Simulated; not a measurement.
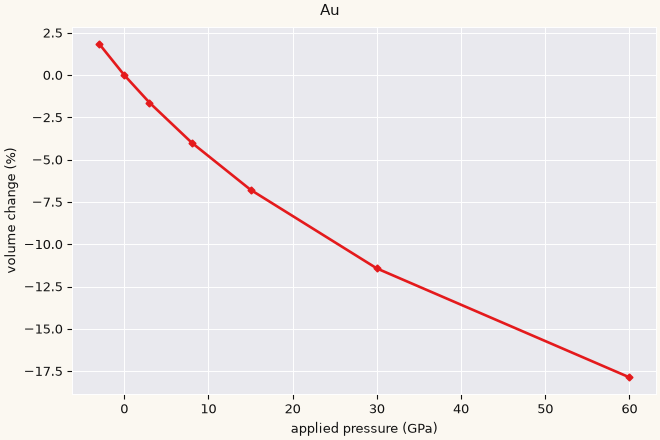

Plotted: volume change against applied pressure for Au, space group Fm-3m (No. 225).

The given structure:
```
CELL_PARAMETERS angstrom
0.00000 2.04190 2.04190
2.04190 0.00000 2.04190
2.04190 2.04190 0.00000
ATOMIC_POSITIONS crystal
Au 0.00000 0.00000 0.00000
```

Computed with an electronic-structure code: volume, enthalpy and cell of a crystal along a series of hydrostatic pressures at zero temperature, keeping its symmetry; changes are against the given cell; the k mesh follows the cell and the gap; plane waves with PAW datasets, Γ-centred k mesh; energies extrapolated to zero smearing. Level: PBEsol, no spin polarisation.

- wave cutoff: 420 eV
- occupations: Gaussian
- k mesh at zero pressure: 18×18×18
- smearing width at zero pressure: 0.1 eV

From this curve and the settings, what does the calculation give for the change of a and enthalpy change at the same points?

The change of a falls from 0.62 % at applied pressure −3 GPa to −6.35 % at 60 GPa. The enthalpy change rises from −0.32 eV/atom at applied pressure −3 GPa to 5.70 eV/atom at 60 GPa.

```csv
applied pressure (GPa),change of a (%),enthalpy change (eV/atom)
-3,0.62,-0.32
0,0.00,0.00
3,-0.55,0.32
8,-1.35,0.83
15,-2.31,1.54
30,-3.96,2.98
60,-6.35,5.70
```

Timing: 7 timed runs behind this needed 13 to 21 s of wall time each (median 17 s), on one thread of Intel Xeon Platinum 8259CL (Skylake/Cascade Lake). For example: PBEsol cell relaxation, 14 s. Launch command: `dft run input.yaml --threads 1 --pin off --max-ram 2560MiB --backend cpu --events-out ev --progress --plain --runs-dir out`. The hosts were shared, so the times are rough. The program was a development build.
